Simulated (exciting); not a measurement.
# Energy of MoPt along an even scaling of the cell

System: MoPt (2 atoms in the cell).
Method: Kohn-Sham DFT of a periodic cell, PBEsol, all-electron LAPW+lo, shipped species files, no spin polarisation (exciting sodium).

The 7 runs differ only in the geometry, by an even scaling of the cell at fixed fractional positions. The structure derives from a Materials Project entry.

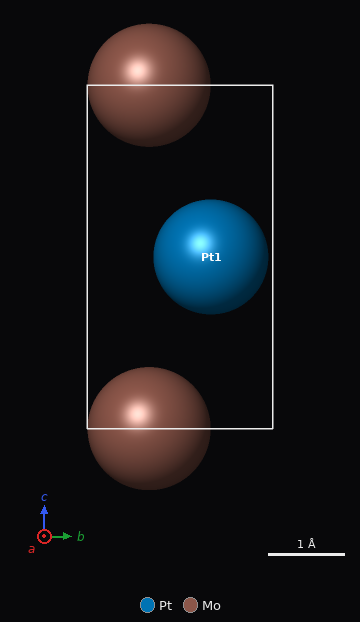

Figure 1. The structure of run 4 (spheres-only view of the cell of the calculation, along the a axis; atoms are numbered from 1 in the order of the input).

**Input of run 4**
```
<input>
  <title>MoPt</title>
  <structure speciespath="./" tshift="false">
    <crystal scale="1">
      <basevect>5.331814502339 0.000000000000 0.000000000000</basevect>
      <basevect>-2.665907251170 4.617486807171 0.000000000000</basevect>
      <basevect>0.000000000000 0.000000000000 8.554956462080</basevect>
    </crystal>
    <species speciesfile="Pt.xml" rmt="2.3">
      <atom coord="0.333333333300 0.666666666700 0.500000000000"/>
    </species>
    <species speciesfile="Mo.xml" rmt="2.3">
      <atom coord="0.666666666700 0.333333333300 0.000000000000"/>
    </species>
  </structure>
  <groundstate do="fromscratch" ngridk="11 11 6" rgkmax="9" gmaxvr="14" lmaxapw="10" lmaxmat="10" lmaxvr="8" xctype="GGA_PBE_SOL" stype="Fermi Dirac" swidth="0.00183747" nempty="18" ValenceRelativity="iora*" epsengy="1e-05" epspot="1e-05" maxscl="60" tforce="true" outputlevel="normal"/>
</input>
```

Command:
```bash
OMP_NUM_THREADS=1 exciting_smp
```

Lattice vectors (Å) and fractional positions of run 4:
```
   2.821475    0.000000    0.000000
  -1.410737    2.443469    0.000000
   0.000000    0.000000    4.527088
Pt  0.333333  0.666667  0.500000
Mo  0.666667  0.333333  0.000000
```

Run 5 has the same physical settings and fractional positions; its lattice vectors (Å) are:
```
   2.840161    0.000000    0.000000
  -1.420080    2.459651    0.000000
   0.000000    0.000000    4.557070
```

**Results, with one run withheld**

```csv
run,volume per atom (Å³),"free energy per atom, from the lowest run given (meV)"
1,14.669,8.01
2,14.981,0.00
3,15.293,4.65
4,15.605,21.76
5,15.917,?
6,16.230,78.85
7,16.542,120.64
```

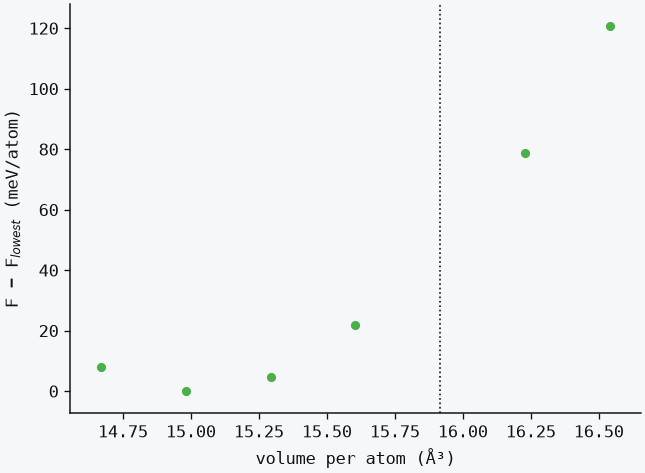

Figure 2. Free energy per atom of the runs given; the dotted line marks run 5.

Fit the runs given and predict run 5.

A cubic polynomial in V^(−2/3) (the Birch–Murnaghan form), fitted to the 6 runs given, misses them by at most 0.96 meV per atom. With x = V^(−2/3) − 0.16065 Å⁻², it reads F = 16.13 − 8530 x + 1.1236e+06 x² + 5.2033e+06 x³ (meV per atom). At run 5 it gives 46.00 meV per atom, and the run itself gives 45.39. The fit has its minimum at 15.009 Å³ per atom, where V d²F/dV² gives 303 GPa. Cell shape and fractional positions are held, so this is the stiffness under even scaling; the relaxed bulk modulus wasn't computed.

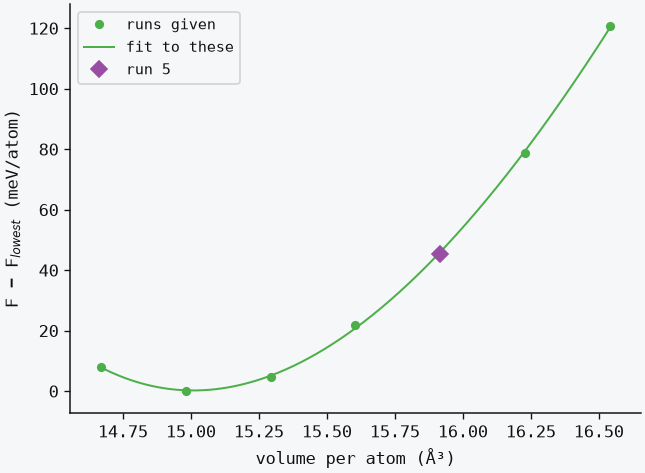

Figure 3. The fit and the withheld run.

**Some lines of the output (run 5)**
```
[...]
 Fermi energy                               :         0.47950669
 DOS at Fermi energy (states/Ha/cell)       :        36.31494743
 Absolute change in total energy   (target) :  0.408313E-04  ( 0.100000E-04)
 Total energy                               :    -22489.02249341
 DOS at Fermi energy (states/Ha/cell)       :        36.31494577
 Absolute change in total energy   (target) :  0.151468E-04  ( 0.100000E-04)
 Total energy                               :    -22489.02249122
 DOS at Fermi energy (states/Ha/cell)       :        36.31495082
 Absolute change in total energy   (target) :  0.219047E-05  ( 0.100000E-04)
 Total energy                               :    -22489.02249056
 DOS at Fermi energy (states/Ha/cell)       :        36.31495061
 Absolute change in total energy   (target) :  0.658067E-06  ( 0.100000E-04)
 Total energy                               :    -22489.02249103
 DOS at Fermi energy (states/Ha/cell)       :        36.31495084
```

Notes: Spin–orbit coupling is left out, which matters for Pt.

Wall-clock times with 2 atoms in the input: PBEsol single point, 2.2 min; PBEsol equation of state (6 runs), 2.2 to 3.1 min each. They ran on one thread of Intel Xeon Platinum 8488C (Sapphire Rapids). The times give a sense of scale, and aren't a controlled comparison. The hosts were shared with other jobs, which can slow a run.
